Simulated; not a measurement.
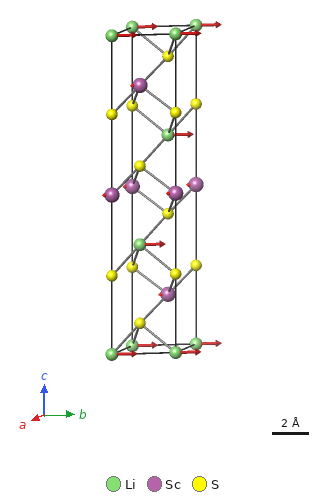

The lowest optical mode of a crystal of LiScS₂, space group R-3m (No. 166), at the zone centre. Displacements are drawn as red arrows; their common scale and sign are arbitrary. A ball-and-stick model of the conventional cell (3 times the calculation's cell), seen slightly off an axis. Lengths and directions refer to the drawn axes.

These are results of an electronic-structure code, DFT PBE, scalar-relativistic, plane waves, PAW, not measurements. (plane-wave cutoff 420 eV; k-point mesh 9 × 9 × 9; occupations fixed; no spin polarisation)

Frequencies are those without the non-analytic (LO–TO) term.

Is the structure stable against all modes at this point?

Answer. Yes: this softest mode has a real frequency, and so have all others here. That speaks for this wave vector alone: the rest of the zone isn't judged here. This is the E_u mode (doubly degenerate; one member of the set is drawn) at 5.13 THz, the lowest optical level, infrared-active by symmetry. The S atoms hardly move; the Li sublattice moves against the Sc sublattice, along b; the kinetic energy is shared as Li 80 %, Sc 19 %, S 1 %. Its infrared intensity is 0.2 (D/Å)²/amu for the set.

Run time: the PBE phonon run behind this needed 3.9 min on one thread (processor not recorded). The program was a development build.
